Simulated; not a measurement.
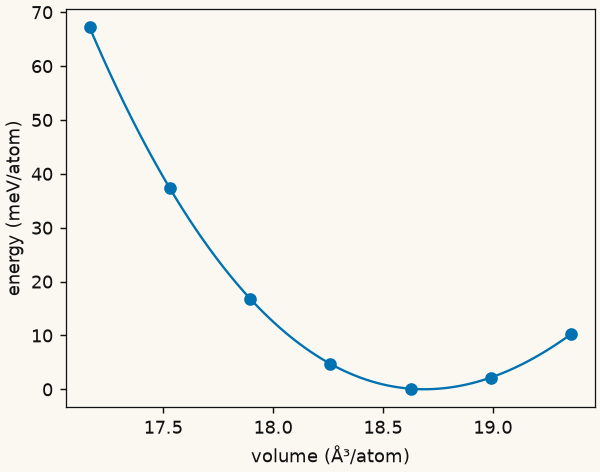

The picture above shows the energy against volume.

Method: all-electron LAPW DFT, no spin polarisation; energies at scaled volumes of the given cell, shape and fractions fixed, counted from the fit's minimum, third-order Birch-Murnaghan fit. Level: LDA.

For which of these solids was it computed?
A. C, C2/m (No. 12)
B. MgS, Fm-3m (No. 225)
C. PtS₂, P-3m1 (No. 164)

C, PtS₂: energy from 0.09 meV/atom to 67.19 meV/atom, V0 18.69 Å³/atom, B0 147 GPa. The others give: MgS, energy from 0.01 meV/atom to 41.64 meV/atom, V0 16.87 Å³/atom, B0 83.2 GPa; C, energy from 0.21 meV/atom to 40.57 meV/atom, V0 9.016 Å³/atom, B0 279 GPa.

For C, limits of the calculation: the atomic fractions, and in a volume scan the shape, are frozen while scaling, which makes layered, chain and framework solids too stiff.

For PtS₂, limits of the calculation: spin-orbit coupling left out, heavy elements; the atomic fractions, and in a volume scan the shape, are frozen while scaling, which makes layered, chain and framework solids too stiff.

Time and hardware: 3 timed runs behind this (LDA equation of state; inputs of 2 to 3 atoms) needed 9 s to 9.9 min of wall time each, on 1 to 2 threads of various AMD EPYC, Arm Neoverse and Intel Xeon processors. The hosts were shared, so the times are rough. The program was a development build.
